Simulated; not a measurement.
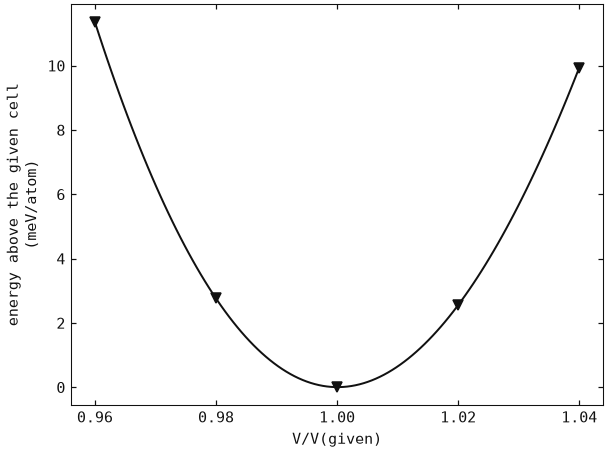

Plotted: energy above the given cell against V/V(given) for AlN, space group Fm-3m (No. 225).

The given structure:
```yaml
crystal:
  lattice:
    - [0.00000, 2.03527, 2.03527]
    - [2.03527, 0.00000, 2.03527]
    - [2.03527, 2.03527, 0.00000]
  atoms:
    - { symbol: Al, position: [0.00000, 0.00000, 0.00000] }
    - { symbol: N, position: [0.50000, 0.50000, 0.50000] }
```

Computed with an electronic-structure code: plane-wave density functional theory, PAW datasets, Gaussian smearing 0.05 eV: equation of state, the given cell scaled in volume with shape and atoms relaxed at each volume (as far as symmetry leaves them free); third-order Birch-Murnaghan fit. Level: PBE, no spin polarisation.

```json
{"setting": "PAW set", "value": "soft_2"}
{"setting": "wave cutoff", "value": "420 eV"}
{"setting": "k mesh", "value": "14×14×14"}
```

V(given) is 8.43 Å³/atom.

From this curve and the settings, what does the calculation give for the pressure and gap on the k mesh at the same points?

The pressure falls from 11.2 GPa at V/V(given) 0.96 to −9.1 GPa at 1.04, and changes sign near 1.00. The gap on the k mesh stays open and runs from 4.831 eV at V/V(given) 0.96 to 4.069 eV at 1.04.

```json
{"V/V(given)": "0.96", "pressure (GPa)": "11.2", "gap on the k mesh (eV)": "4.831"}
{"V/V(given)": "0.98", "pressure (GPa)": "5.3", "gap on the k mesh (eV)": "4.630"}
{"V/V(given)": "1.00", "pressure (GPa)": "0.0", "gap on the k mesh (eV)": "4.435"}
{"V/V(given)": "1.02", "pressure (GPa)": "-4.8", "gap on the k mesh (eV)": "4.249"}
{"V/V(given)": "1.04", "pressure (GPa)": "-9.1", "gap on the k mesh (eV)": "4.069"}
```

Timing: 5 of the runs behind this (PBE single point; inputs of 2 atoms) needed 0.68 to 8 s of wall time each (median 0.7 s), on 2 threads of Arm Neoverse V1. Launch command: `dft run input.yaml --threads 2 --pin off --max-ram 2662MiB --backend cpu --events-out ev --progress --plain --runs-dir out`. The hosts were shared, so the times are rough. The program was a development build.
